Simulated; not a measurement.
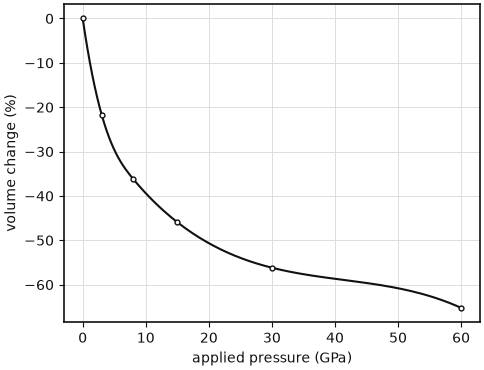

Calculation: volume, enthalpy and cell of a crystal along a series of hydrostatic pressures at zero temperature, keeping its symmetry; changes are against the given cell; the k mesh follows the cell and the gap; plane waves with PAW datasets, Γ-centred k mesh. Level: PBE, no spin polarisation.

wave cutoff 420 eV; occupations Gaussian; k mesh at zero pressure 12×12×4; smearing width at zero pressure 0.1 eV.

Structure:
```cif
data_structure
_symmetry_space_group_name_H-M 'P 1'
_symmetry_Int_Tables_number 1
_cell_length_a 3.7527
_cell_length_b 3.7528
_cell_length_c 12.1426
_cell_angle_alpha 90.000
_cell_angle_beta 90.000
_cell_angle_gamma 120.000
_cell_volume 148.09
loop_
_atom_site_label
_atom_site_type_symbol
_atom_site_fract_x
_atom_site_fract_y
_atom_site_fract_z
_atom_site_occupancy
Na1 Na 0.00000 0.00000 0.00000 1
Na2 Na 0.33333 0.66667 0.25000 1
Na3 Na 0.00000 0.00000 0.50000 1
Na4 Na 0.66667 0.33333 0.75000 1
```

Figure. Volume change against applied pressure for Na, space group P6_3/mmc (No. 194).

The volume change falls from 0.00 % at applied pressure 0 GPa to −65.23 % at 60 GPa. The solid is metallic at every point.

Note: far from the equilibrium volume.

Time and hardware: 6 timed runs behind this (inputs of 4 atoms) took 21 to 53 s of wall time each (median 32 s), on one thread of Arm Neoverse V2 or Intel Xeon Platinum 8488C (Sapphire Rapids). Of these: PBE cell relaxation, 53 s. The hosts were shared, so the times are rough. The program was a development build.
